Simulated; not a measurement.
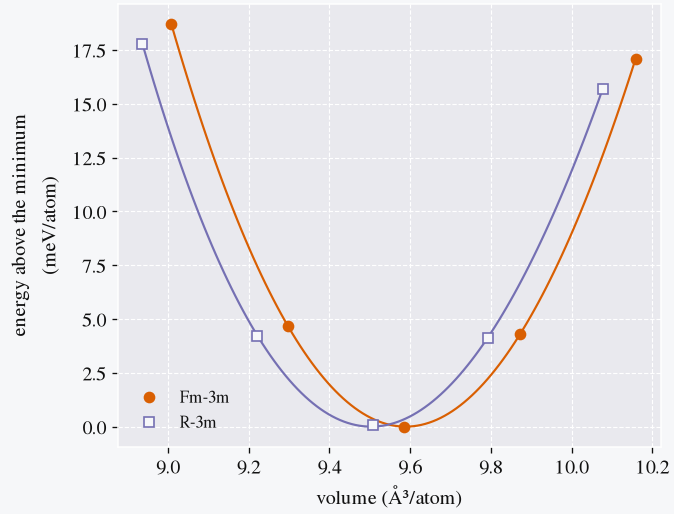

The figure shows the energy above the minimum against volume, with one curve for each structure, for CoO. Each energy curve has its own zero, so the curves don't rank the structures.

How it was computed, with an electronic-structure code: third-order Birch-Murnaghan fit to density functional energies at scaled volumes of the given relaxed cell, shape and atoms relaxed at each volume (as far as symmetry leaves them free); energies count from the fitted minimum; plane waves with PAW datasets, Γ-centred k mesh. Level: PBE, collinear spin.

- wave cutoff: 420 eV
- occupations: Gaussian
- smearing width: 0.1 eV

Settings that differ: Fm-3m: k mesh 16×16×16; R-3m: k mesh 18×18×18.

Q: Order the curves by fitted equilibrium volume, smallest first.

A: R-3m 9.503, Fm-3m 9.589 Å³/atom.

Q: Order the curves by fitted bulk modulus, smallest first.

A: R-3m 156, Fm-3m 167 GPa.

Keep in mind: another magnetic order may lie lower; pressure derivative unusual (Fm-3m).

Timing: 10 of the runs behind this (inputs of 2 atoms) took 9 s to 5.1 min of wall time each (median 71 s), on one thread of various AMD EPYC, Arm Neoverse and Intel Xeon processors. The hosts were shared, so the times are rough. The program was a development build.
